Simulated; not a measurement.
# TiAl$_{15}$O$_{24}$ (cell with a defect): what the fields show

Input file:

```
crystal:
  lattice:
    - [-4.8085976127, -2.7762451261, 4.374911747]
    - [4.8085976127, -2.7762451261, 4.374911747]
    - [0.0, 5.5524902522, 4.374911747]
  atoms:
    - { symbol: Ti, position: [0.1478748935, 0.1478748935, 0.1478748935], spin: 0.143 }
    - { symbol: Al, position: [0.6478748935, 0.6478748935, 0.1478748935] }
    - { symbol: Al, position: [0.6478748935, 0.1478748935, 0.6478748935] }
    - { symbol: Al, position: [0.1478748935, 0.6478748935, 0.6478748935] }
    - { symbol: Al, position: [0.3521251065, 0.3521251065, 0.3521251065] }
    - { symbol: Al, position: [0.8521251065, 0.8521251065, 0.3521251065] }
    - { symbol: Al, position: [0.8521251065, 0.3521251065, 0.8521251065] }
    - { symbol: Al, position: [0.3521251065, 0.8521251065, 0.8521251065] }
    - { symbol: Al, position: [0.6478748935, 0.6478748935, 0.6478748935] }
    - { symbol: Al, position: [0.1478748935, 0.1478748935, 0.6478748935] }
    - { symbol: Al, position: [0.1478748935, 0.6478748935, 0.1478748935] }
    - { symbol: Al, position: [0.6478748935, 0.1478748935, 0.1478748935] }
    - { symbol: Al, position: [0.8521251065, 0.8521251065, 0.8521251065] }
    - { symbol: Al, position: [0.3521251065, 0.3521251065, 0.8521251065] }
    - { symbol: Al, position: [0.3521251065, 0.8521251065, 0.3521251065] }
    - { symbol: Al, position: [0.8521251065, 0.3521251065, 0.3521251065] }
    - { symbol: O, position: [0.4030814021, 0.5969185979, 0.75] }
    - { symbol: O, position: [0.9030814021, 0.0969185979, 0.75] }
    - { symbol: O, position: [0.9030814021, 0.5969185979, 0.25] }
    - { symbol: O, position: [0.4030814021, 0.0969185979, 0.25], spin: 0.143 }
    - { symbol: O, position: [0.4030814021, 0.25, 0.5969185979] }
    - { symbol: O, position: [0.9030814021, 0.75, 0.5969185979] }
    - { symbol: O, position: [0.9030814021, 0.25, 0.0969185979], spin: 0.143 }
    - { symbol: O, position: [0.4030814021, 0.75, 0.0969185979] }
    - { symbol: O, position: [0.5969185979, 0.75, 0.4030814021] }
    - { symbol: O, position: [0.0969185979, 0.25, 0.4030814021], spin: 0.143 }
    - { symbol: O, position: [0.0969185979, 0.75, 0.9030814021] }
    - { symbol: O, position: [0.5969185979, 0.25, 0.9030814021] }
    - { symbol: O, position: [0.75, 0.4030814021, 0.5969185979] }
    - { symbol: O, position: [0.25, 0.9030814021, 0.5969185979] }
    - { symbol: O, position: [0.25, 0.4030814021, 0.0969185979], spin: 0.143 }
    - { symbol: O, position: [0.75, 0.9030814021, 0.0969185979] }
    - { symbol: O, position: [0.25, 0.5969185979, 0.4030814021] }
    - { symbol: O, position: [0.75, 0.0969185979, 0.4030814021] }
    - { symbol: O, position: [0.75, 0.5969185979, 0.9030814021] }
    - { symbol: O, position: [0.25, 0.0969185979, 0.9030814021], spin: 0.143 }
    - { symbol: O, position: [0.5969185979, 0.4030814021, 0.25] }
    - { symbol: O, position: [0.0969185979, 0.9030814021, 0.25], spin: 0.143 }
    - { symbol: O, position: [0.0969185979, 0.4030814021, 0.75] }
    - { symbol: O, position: [0.5969185979, 0.9030814021, 0.75] }
  host:
    lattice:
      - [2.4042988063, 1.3881225631, 4.374911747]
      - [-2.4042988063, 1.3881225631, 4.374911747]
      - [0.0, -2.7762451261, 4.374911747]
    atoms:
      - { symbol: Al, position: [0.1478748935, 0.1478748935, 0.1478748935] }
      - { symbol: Al, position: [0.3521251065, 0.3521251065, 0.3521251065] }
      - { symbol: Al, position: [0.6478748935, 0.6478748935, 0.6478748935] }
      - { symbol: Al, position: [0.8521251065, 0.8521251065, 0.8521251065] }
      - { symbol: O, position: [0.9438371958, 0.5561628042, 0.25] }
      - { symbol: O, position: [0.4438371958, 0.75, 0.0561628042] }
      - { symbol: O, position: [0.5561628042, 0.25, 0.9438371958] }
      - { symbol: O, position: [0.25, 0.9438371958, 0.5561628042] }
      - { symbol: O, position: [0.75, 0.0561628042, 0.4438371958] }
      - { symbol: O, position: [0.0561628042, 0.4438371958, 0.75] }
basis:
  ecutwfc: 420
  xc_grid: 2
kpoints:
  mp_grid: { grid: [2, 2, 2], shift: [0.5, 0.5, 0.5] }
hamiltonian:
  xc: pbe
scf:
  occupations: { method: gaussian, width: 0.02 }
  lower_state_search: "off"
output:
  forces: true
  stress: false
  eigenvalues: true
  populations: true
  charged_corrections:
    defect_position: [0.14787489, 0.14787489, 0.14787489]
    epsilon: [[10.177, 0.0, 0.0], [0.0, 10.177, 0.0], [0.0, 0.0, 12.532]]
  write_density: true
  write_potential: true
  elf: true
  volumetric_format: npy
magnetization:
  spin_polarized: true
relax:
  adjacent_minimum: "off"
  f_tol: 0.03
  max_steps: 40
```

Command:

```sh
dft run input.yaml --threads 8 --pin off --max-ram 16384MiB --backend cpu --events-out ev --progress --plain --runs-dir out
```

The fields are those of the run's last geometry, not of the input's.

Spin-polarised.

These are results of DFT PBE, scalar-relativistic, plane waves, PAW, not measurements.

Core electrons are frozen (PAW), and the valence fields are smoothed inside the atomic spheres.

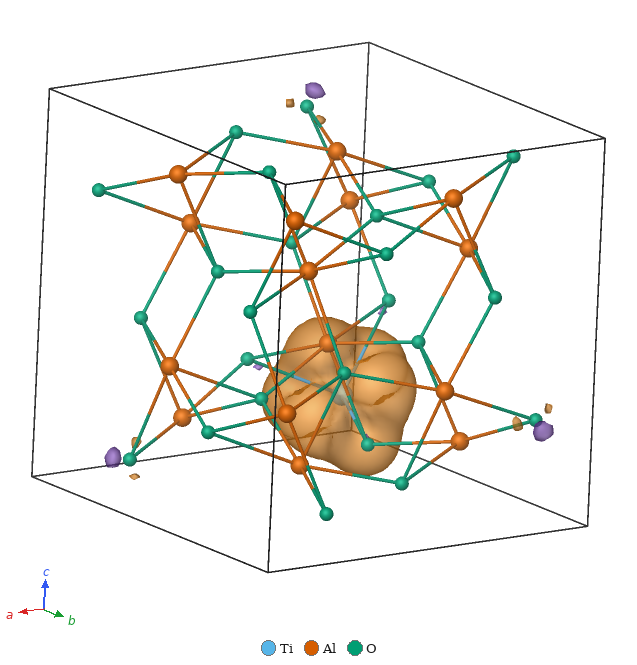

Figure 1. Isosurfaces of the spin density (up minus down) at +0.02 (orange) and −0.02 e/Å³ (purple), seen at an oblique angle. Sticks mark near contacts.

### Describe the spin distribution.

The spin density sits on Ti: +0.7 μB in one cell of 40 atoms: a single local moment. The cell of the calculation (40 atoms) carries 1.0 μB of net spin moment.

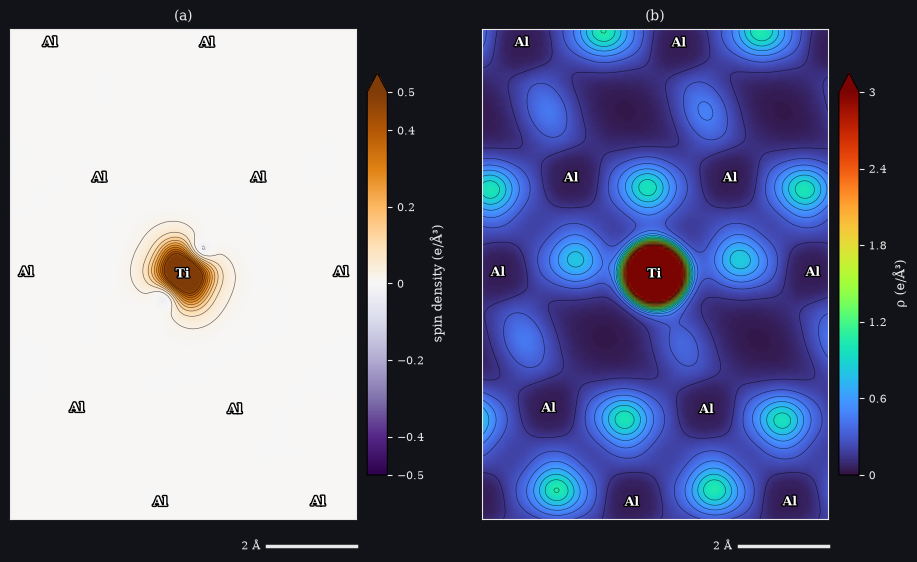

Figure 2. (a) magnetisation density (up minus down); (b) valence pseudo-density on the (011̄) plane of the calculation cell.

### Interpret the plot.

Atoms in the plane: Ti and Al.
Atoms just off the plane (O, 0.7 Å away) can leave unmarked features too.
Between the atoms the lowest density in this plane is 0.03 e/Å³.

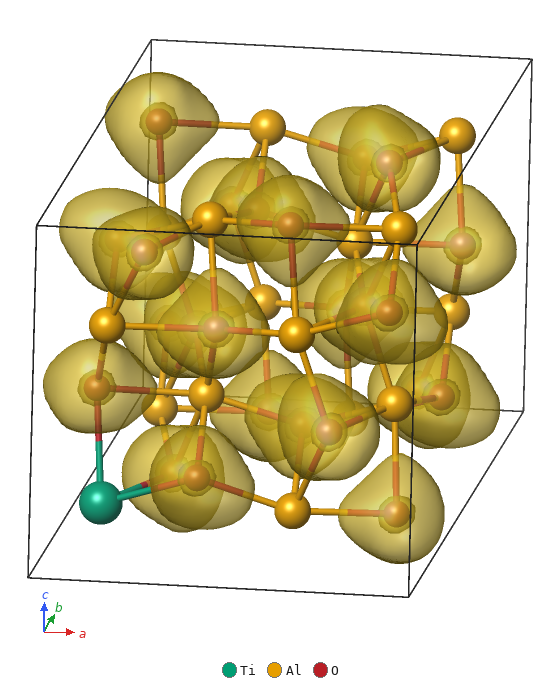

Figure 3. Isosurface of the electron localisation function at 0.65 (yellow), seen at an oblique angle. Core shells and regions of very low density are left out. Sticks mark near contacts.

### Where are the electrons localised?

The ELF exceeds this value in 24 regions on O in which the atom's valence shell and bonds are merged, counted in one cell of 40 atoms. Any copies at cell faces, edges or corners count once. Along the contacts the grid gives the following. Al–O (1.85 Å): the ELF peaks at about 0.85 in the valence shell of O, 0.7 Å from its nucleus, and is about 0.80 at the midpoint. Ti–O (1.97 Å): the ELF peaks at about 0.85 in the valence shell of O, 0.6 Å from its nucleus, and is about 0.20 at the midpoint; no localised pair shows between them.

Run time: the PBE relaxation behind this (40 atoms in its input) took 38 s (wall time) on 8 threads of Arm Neoverse V1, with a peak memory of 1.2 GiB. The machine was shared with other jobs. The program was a development build.
